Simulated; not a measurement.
System: Ir, space group P6_3/mmc (No. 194).

Structure:
```xyz
2
Lattice="2.7213 0.0000 0.0000 -1.3607 2.3567 0.0000 0.0000 0.0000 4.4100" Properties=species:S:1:pos:R:3 pbc="T T T"
Ir    1.3607    0.7856    3.3075
Ir    0.0000    1.5712    1.1025
```

One of the inputs:
```
crystal:
  lattice:
    - [2.721318738, 0.0, 0.0]
    - [-1.360659369, 2.3567311589, 0.0]
    - [0.0, 0.0, 4.4100191876]
  atoms:
    - { symbol: Ir, position: [0.6666666667, 0.3333333333, 0.75] }
    - { symbol: Ir, position: [0.3333333333, 0.6666666667, 0.25] }
basis:
  ecutwfc: 420
kpoints:
  mp_grid: { grid: [18, 18, 10] }
hamiltonian:
  xc: pbesol
scf:
  occupations: { method: fermi_dirac, width: 0.15 }
output:
  eigenvalues: true
phonons:
  method: dfpt
  eigenvectors: true
```

Run as:
```bash
dft run input.yaml --threads 1 --pin off --max-ram 3072MiB --backend cpu --events-out ev --progress --plain --runs-dir out
```

Calculation: mode Grüneisen parameters, minus d ln(frequency) over d ln(volume), from cells at 0.98 and 1.02 times the rest volume with shape and atoms relaxed, modes matched by rank; plane waves with PAW datasets, Γ-centred k mesh. Level: PBEsol, no spin polarisation.

wave cutoff 420 eV; k mesh 18×18×10; occupations Fermi–Dirac; smearing width 0.15 eV; phonon method linear response; q mesh 1×1×1.

Describe the result: the mode Grüneisen parameters against frequency.

They run from 1.90 to 2.87; none is negative, so every mode shown stiffens under compression.

| at | frequency (cm⁻¹) | γ |
| --- | --- | --- |
| (0 0 0) | 121.7 | 1.90 |
| (0 0 0) | 121.7 | 1.90 |
| (0 0 0) | 200.9 | 2.87 |

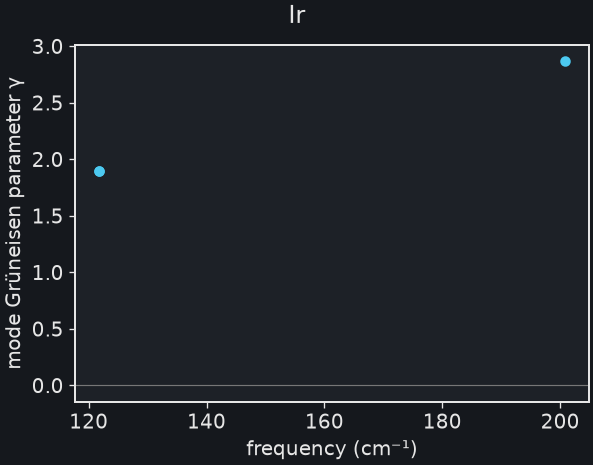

Note: metal sensitive to the k mesh.

Wall-clock times: PBEsol fixed-volume relaxation (2 runs, 2 atoms), 24 to 25 s each; PBEsol cell relaxation (2 atoms), 33 s; PBEsol phonon run (3 runs), 64 to 68 s each. They ran on one thread of Intel Xeon Platinum 8488C (Sapphire Rapids). This isn't a like-for-like benchmark. The hosts were shared with other jobs. The program was a development build.
